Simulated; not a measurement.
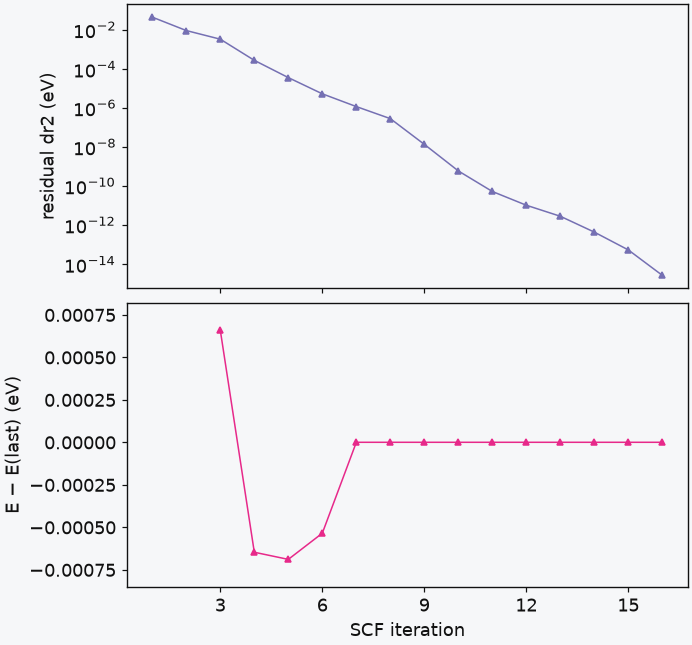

The plot shows the SCF iterations of a calculation: density residual dr2, Harris–Foulkes energy less its last value. The starting density is a sum of atomic densities corrected by a trained network. The first two energies lie far off the scale and aren't drawn.

NaC₂N₃ (24 atoms in the cell), run with an electronic-structure code.

```
crystal:
  lattice:
    - [14.951, 0.0, 0.0]
    - [0.0, 3.605, 0.0]
    - [0.0, 0.0, 6.5015]
  atoms:
    - { symbol: Na, position: [0.0872898637, 0.25, 0.6363968653] }
    - { symbol: Na, position: [0.9127101363, 0.75, 0.3636031347] }
    - { symbol: Na, position: [0.4127101363, 0.75, 0.1363968653] }
    - { symbol: Na, position: [0.5872898637, 0.25, 0.8636031347] }
    - { symbol: C, position: [0.0820231586, 0.25, 0.1555009332] }
    - { symbol: C, position: [0.9179768414, 0.75, 0.8444990668] }
    - { symbol: C, position: [0.4179768414, 0.75, 0.6555009332] }
    - { symbol: C, position: [0.5820231586, 0.25, 0.3444990668] }
    - { symbol: C, position: [0.227667826, 0.25, 0.0438508843] }
    - { symbol: C, position: [0.772332174, 0.75, 0.9561491157] }
    - { symbol: C, position: [0.272332174, 0.75, 0.5438508843] }
    - { symbol: C, position: [0.727667826, 0.25, 0.4561491157] }
    - { symbol: "N", position: [0.0215687692, 0.25, 0.2722376446] }
    - { symbol: "N", position: [0.9784312308, 0.75, 0.7277623554] }
    - { symbol: "N", position: [0.4784312308, 0.75, 0.7722376446] }
    - { symbol: "N", position: [0.5215687692, 0.25, 0.2277623554] }
    - { symbol: "N", position: [0.1418496818, 0.25, 0.0115688549] }
    - { symbol: "N", position: [0.8581503182, 0.75, 0.9884311451] }
    - { symbol: "N", position: [0.3581503182, 0.75, 0.5115688549] }
    - { symbol: "N", position: [0.6418496818, 0.25, 0.4884311451] }
    - { symbol: "N", position: [0.3063161645, 0.25, 0.0531533071] }
    - { symbol: "N", position: [0.6936838355, 0.75, 0.9468466929] }
    - { symbol: "N", position: [0.1936838355, 0.75, 0.5531533071] }
    - { symbol: "N", position: [0.8063161645, 0.25, 0.4468466929] }
kpoints:
  mp_grid: { grid: [2, 6, 4] }
scf:
  occupations: { method: fermi_dirac, width: 0.02 }
  convergence: { dr2_threshold: 1.0e-14 }
  max_iter: 60
hamiltonian:
  xc: pbe
  pseudopotentials: { kind: paw }
output:
  forces: true
  stress: true
  populations: true
  efg:
    quadrupole_moments_barn: { Na: 0.104, "N": 0.02044 }
    contact_densities: true
```

Launched with:
```bash
dft run input.yaml --threads 4 --pin off --max-ram 8192MiB --backend cpu --events-out ev --progress --plain --runs-dir out
```

Was self-consistency reached?

The run converged; it took 16 iterations. The residual falls at every step.

Read the residual at the first and at the last step drawn.

It starts near 0.05 and ends near 3 × 10⁻¹⁵ eV.

Is anything amiss with this input?

The input holds an odd setting (a threshold meant to be out of reach), but it does no harm here.

The run behind this (24 atoms in its input) took 14 s on 4 threads (processor not recorded). The program was a development build.
